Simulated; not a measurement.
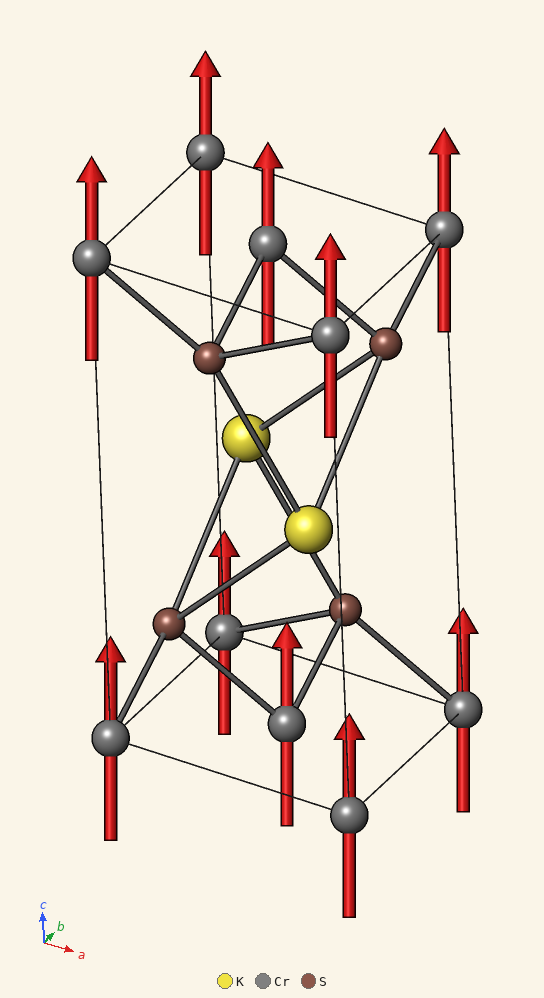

Structure drawing (ball-and-stick), viewed slightly off an axis. The cell (the run's own, in a reduced setting) is drawn as a box. Arrows are the site magnetic moments above 0.25 μB (those induced on non-metal atoms are left out); longer means larger, and red and blue are up and down (without spin-orbit coupling the axis itself is arbitrary).

This is the lowest state found for KCrS₂. Calculation details: unnamed code, DFT, PAW plane waves, r2SCAN; plane-wave cutoff 500 eV, k-points about 0.34 Å⁻¹ apart, Fermi-Dirac smearing of 0.1 eV, collinear spins.

### What is the magnetic arrangement?

Ferromagnetic (within this cell). Site moments: 2 Cr +2.8 μB. The net spin moment of the whole cell is 6.0 μB, including what lies between the atoms and on sites without an arrow.

The model is a structure as deposited in the Crystallography Open Database, scaled to 101.5 % of the listed volume; its atoms and cell weren't optimised. An electronic-structure calculation with the program was run on it.

The run behind this (8 atoms in its input) took 2.8 min (wall time) on one thread (processor not recorded). The program was a development build.
